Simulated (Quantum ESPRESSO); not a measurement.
## AlAs: 7 runs along one coordinate

System: AlAs (2 atoms in the cell).
Method: Kohn-Sham DFT of a periodic cell, HCTH, PseudoDojo 0.4.1 SR PBE standard, no spin polarisation (Quantum ESPRESSO 7.5).

The 7 runs differ only in the geometry, by an even scaling of the cell at fixed fractional positions. The structure derives from an entry of the Crystallography Open Database.

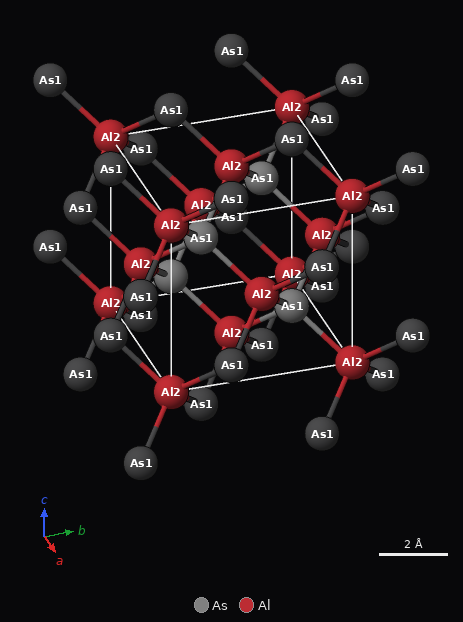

Figure 1. The structure of run 4 (ball-and-stick view of the cell 4 times as large as that of the calculation, set on its symmetry axes, seen at an oblique angle; neighbours outside the cell are drawn fainter; atoms are numbered from 1 in the order of the input).

## Input file of run 4
```
&CONTROL
  calculation = 'scf'
  prefix = 'pwscf'
  outdir = './tmp'
  pseudo_dir = './pseudo'
  tprnfor = .true.
  tstress = .true.
  disk_io = 'low'
/
&SYSTEM
  ibrav = 0
  nat = 2
  ntyp = 2
  ecutwfc = 84
  nbnd = 15
  input_dft = 'XC-000I-000I-162L-000I-000I-000I'
  occupations = 'smearing'
  smearing = 'fd'
  degauss = 0.00367493
/
&ELECTRONS
  conv_thr = 4d-10
  electron_maxstep = 120
  mixing_beta = 0.5
/
ATOMIC_SPECIES
As    74.9216 As.upf
Al    26.9815 Al.upf
CELL_PARAMETERS angstrom
   0.0000000000    2.8304000000    2.8304000000
   2.8304000000    0.0000000000    2.8304000000
   2.8304000000    2.8304000000    0.0000000000
ATOMIC_POSITIONS angstrom
As     4.2456000000    4.2456000000    4.2456000000
Al     0.0000000000    0.0000000000    0.0000000000
K_POINTS automatic
8 8 8 0 0 0
```

## File bands.in of run 4
```
&CONTROL
  calculation = 'bands'
  prefix = 'pwscf'
  outdir = './tmp'
  pseudo_dir = './pseudo'
  disk_io = 'low'
  verbosity = 'high'
/
&SYSTEM
  ibrav = 0
  nat = 2
  ntyp = 2
  ecutwfc = 84
  nbnd = 15
  input_dft = 'XC-000I-000I-162L-000I-000I-000I'
  occupations = 'smearing'
  smearing = 'fd'
  degauss = 0.00367493
/
&ELECTRONS
  conv_thr = 1d-08
  electron_maxstep = 120
  mixing_beta = 0.5
  diago_full_acc = .true.
/
ATOMIC_SPECIES
As    74.9216 As.upf
Al    26.9815 Al.upf
CELL_PARAMETERS angstrom
   0.0000000000    2.8304000000    2.8304000000
   2.8304000000    0.0000000000    2.8304000000
   2.8304000000    2.8304000000    0.0000000000
ATOMIC_POSITIONS angstrom
As     4.2456000000    4.2456000000    4.2456000000
Al     0.0000000000    0.0000000000    0.0000000000
K_POINTS crystal
60
 0.0000000000  0.0000000000  0.0000000000 1
 0.0625000000  0.0000000000  0.0625000000 1
 0.1250000000  0.0000000000  0.1250000000 1
 0.1875000000  0.0000000000  0.1875000000 1
 0.2500000000  0.0000000000  0.2500000000 1
 0.3125000000  0.0000000000  0.3125000000 1
 0.3750000000  0.0000000000  0.3750000000 1
 0.4375000000  0.0000000000  0.4375000000 1
 0.5000000000  0.0000000000  0.5000000000 1
 0.5000000000  0.0625000000  0.5625000000 1
 0.5000000000  0.1250000000  0.6250000000 1
 0.5000000000  0.1875000000  0.6875000000 1
 0.5000000000  0.2500000000  0.7500000000 1
 0.4375000000  0.3125000000  0.7500000000 1
 0.3750000000  0.3750000000  0.7500000000 1
 0.3375000000  0.3375000000  0.6750000000 1
 0.3000000000  0.3000000000  0.6000000000 1
 0.2625000000  0.2625000000  0.5250000000 1
 0.2250000000  0.2250000000  0.4500000000 1
 0.1875000000  0.1875000000  0.3750000000 1
 0.1500000000  0.1500000000  0.3000000000 1
 0.1125000000  0.1125000000  0.2250000000 1
 0.0750000000  0.0750000000  0.1500000000 1
 0.0375000000  0.0375000000  0.0750000000 1
 0.0000000000  0.0000000000  0.0000000000 1
 0.0625000000  0.0625000000  0.0625000000 1
 0.1250000000  0.1250000000  0.1250000000 1
 0.1875000000  0.1875000000  0.1875000000 1
 0.2500000000  0.2500000000  0.2500000000 1
 0.3125000000  0.3125000000  0.3125000000 1
 0.3750000000  0.3750000000  0.3750000000 1
 0.4375000000  0.4375000000  0.4375000000 1
 0.5000000000  0.5000000000  0.5000000000 1
 0.5250000000  0.4500000000  0.5250000000 1
 0.5500000000  0.4000000000  0.5500000000 1
 0.5750000000  0.3500000000  0.5750000000 1
 0.6000000000  0.3000000000  0.6000000000 1
 0.6250000000  0.2500000000  0.6250000000 1
 0.5833333333  0.2500000000  0.6666666667 1
 0.5416666667  0.2500000000  0.7083333333 1
 0.5000000000  0.2500000000  0.7500000000 1
 0.5000000000  0.2857142857  0.7142857143 1
 0.5000000000  0.3214285714  0.6785714286 1
 0.5000000000  0.3571428571  0.6428571429 1
 0.5000000000  0.3928571429  0.6071428571 1
 0.5000000000  0.4285714286  0.5714285714 1
 0.5000000000  0.4642857143  0.5357142857 1
 0.5000000000  0.5000000000  0.5000000000 1
 0.4821428571  0.4821428571  0.5357142857 1
 0.4642857143  0.4642857143  0.5714285714 1
 0.4464285714  0.4464285714  0.6071428571 1
 0.4285714286  0.4285714286  0.6428571429 1
 0.4107142857  0.4107142857  0.6785714286 1
 0.3928571429  0.3928571429  0.7142857143 1
 0.3750000000  0.3750000000  0.7500000000 1
 0.6250000000  0.2500000000  0.6250000000 1
 0.5937500000  0.1875000000  0.5937500000 1
 0.5625000000  0.1250000000  0.5625000000 1
 0.5312500000  0.0625000000  0.5312500000 1
 0.5000000000  0.0000000000  0.5000000000 1
```

Command:
```bash
OMP_NUM_THREADS=1 pw.x -in pw.in > pw.out
OMP_NUM_THREADS=1 pw.x -in bands.in > bands.out
```

Run 2 has the same physical settings and fractional positions; its lattice vectors (Å) are:
```
   0.000000    2.792147    2.792147
   2.792147    0.000000    2.792147
   2.792147    2.792147    0.000000
```

## Results, with one run withheld

```tsv
run	volume per atom (Å³)	free energy per atom, from the lowest run given (meV)	pressure (GPa)	gap on the mesh (eV)
1	21.314	75.25	9.72	1.66
2	21.768	?	?	?
3	22.221	31.49	5.84	1.73
4	22.675	17.31	4.18	1.76
5	23.128	7.62	2.67	1.79
6	23.582	1.97	1.31	1.81
7	24.035	0.00	0.08	1.75
```

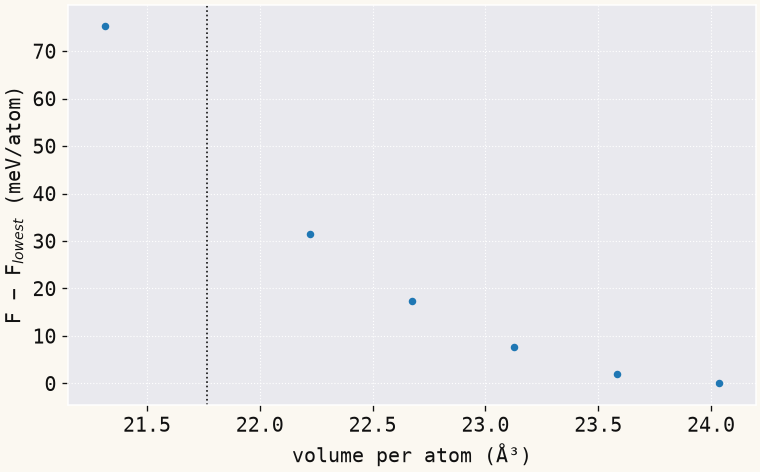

Figure 2. Free energy per atom of the runs given; the dotted line marks run 2.

Estimate the energy of run 2 from the others.

A cubic polynomial in V^(−2/3) (the Birch–Murnaghan form), fitted to the 6 runs given, misses them by at most 0.01 meV per atom. With x = V^(−2/3) − 0.12438 Å⁻², it reads F = 14.28 + 6468.5 x + 7.3545e+05 x² + 7.9407e+05 x³ (meV per atom). At run 2 it gives 50.60 meV per atom, and the run itself gives 50.63. The slope of the fit gives a pressure −dF/dV of 7.69 GPa there, and the run prints 7.69 GPa. The fit has no minimum inside this range. The gap on the mesh lies between 1.66 eV (run 1) and 1.81 eV (run 6); run 2 has 1.69 eV. These are gaps of this functional on this mesh, which can miss the band edges; they aren't the measured gap.

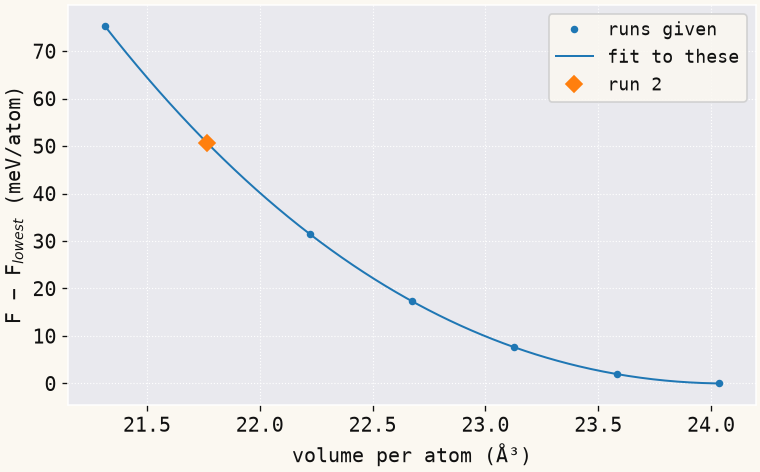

Figure 3. The fit and the withheld run.

## Some lines of the output (run 2)
```
[...]
     number of k points=    29  Fermi-Dirac smearing, width (Ry)=  0.0037
     total energy              =    -218.55872815 Ry
     total energy              =    -218.56845826 Ry
     total energy              =    -218.56894851 Ry
     total energy              =    -218.56905504 Ry
     total energy              =    -218.56906148 Ry
     total energy              =    -218.56906196 Ry
     total energy              =    -218.56906199 Ry
     total energy              =    -218.56906200 Ry
     the Fermi energy is     7.8590 ev
!    total energy              =    -218.56906200 Ry
     The total energy is F=E-TS. E is the sum of the following terms:
     Computing stress (Cartesian axis) and pressure
          total   stress  (Ry/bohr**3)                   (kbar)     P=       76.87
```

Notes: The record of the run, not the program, notes: potentials made for another functional. Points of doubt noted for this run: potentials made for another functional.

Wall-clock times with 2 atoms in the input: HCTH single point (6 runs), 24 to 26 s each; HCTH band structure, 61 s. They ran on one thread of Arm Neoverse V2. This isn't a like-for-like benchmark. The hosts were shared, so the times are rough.
